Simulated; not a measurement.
```
Al Co
1.0
     3.52932    0.00000    0.00000
     0.00000    3.52932    0.00000
     0.00000    0.00000    3.52932
Al Co
1 3
Direct
  0.00000 0.00000 0.00000
  0.50000 0.50000 0.00000
  0.50000 0.00000 0.50000
  0.00000 0.50000 0.50000
```

Space group Pm-3m; a cell that goes back to a database of computed crystals (as listed there, or changed since), not necessarily the ambient phase; spin-polarised.

Method: DFT PBEsol, scalar-relativistic, plane waves, PAW.

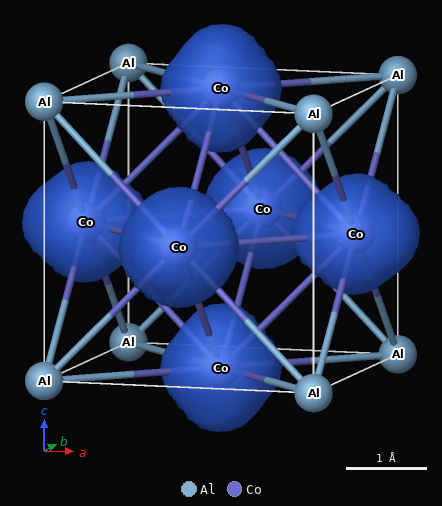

AlCo₃. Isosurface of the spin density (up minus down) at +0.15 e/Å³ (blue), seen slightly off an axis. Sticks mark near contacts.

In a PAW calculation such maps are meaningful between the atoms, not at the nuclei.

Question: Where is the spin, and how is it ordered?

Answer: The largest spin moments sit on Co: +1.3 μB (×3) in one cell of 4 atoms, with smaller moments on other sites: Al (up to −0.05 μB): parallel main moments (a ferromagnetic arrangement) in this solution. The cell of the calculation (4 atoms) carries 3.8 μB of net spin moment.

The PBEsol cell relaxation behind this (4 atoms in its input) needed 73 s of wall time on one thread of Intel Xeon 6975P-C (Granite Rapids), with a peak memory of 0.55 GiB. The host was shared, so the time is rough. The program was a development build.
